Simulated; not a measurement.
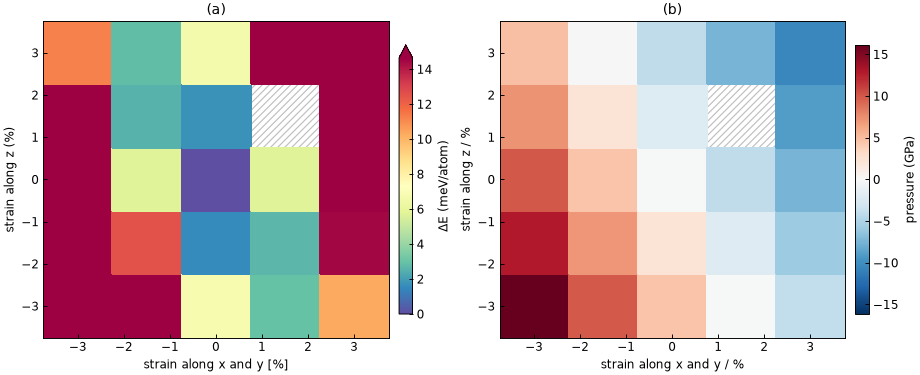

Si2Ni (Fm-3m, No. 225; 3 atoms in the cell). The cell is strained homogeneously, by one strain along x and y and another along z, with fractional coordinates fixed (x, y and z along the cube axes). The first coordinate is: strain along x and y; the second: strain along z. The scan uses a 5 × 5 grid. At 1 point there is no value. Energies: meV/atom, counted from the lowest grid point. The runs have no spin polarisation; a magnetic state may lie lower. Computed with DFT PBE, scalar-relativistic, plane waves, PAW. Settings: cutoff 420 eV, k-mesh 16×16×16, gaussian smearing 0.15 eV, no spin polarisation.

Panel (a) is the energy; panel (b) is the computed pressure, in GPa.

Drawn: one coloured cell a grid point, one colour for all values above the top of the scale, hatched blanks where no value was computed.

**How does the pressure vary over the map, and what is it at the lowest grid point?**

It runs from −10.5 GPa at strain along x and y = 3.0 %, strain along z = 3.0 % to 16.1 GPa at strain along x and y = −3.0 %, strain along z = −3.0 %. At the lowest grid point, strain along x and y = 0.0 %, strain along z = 0.0 %, it is −0.1 GPa.
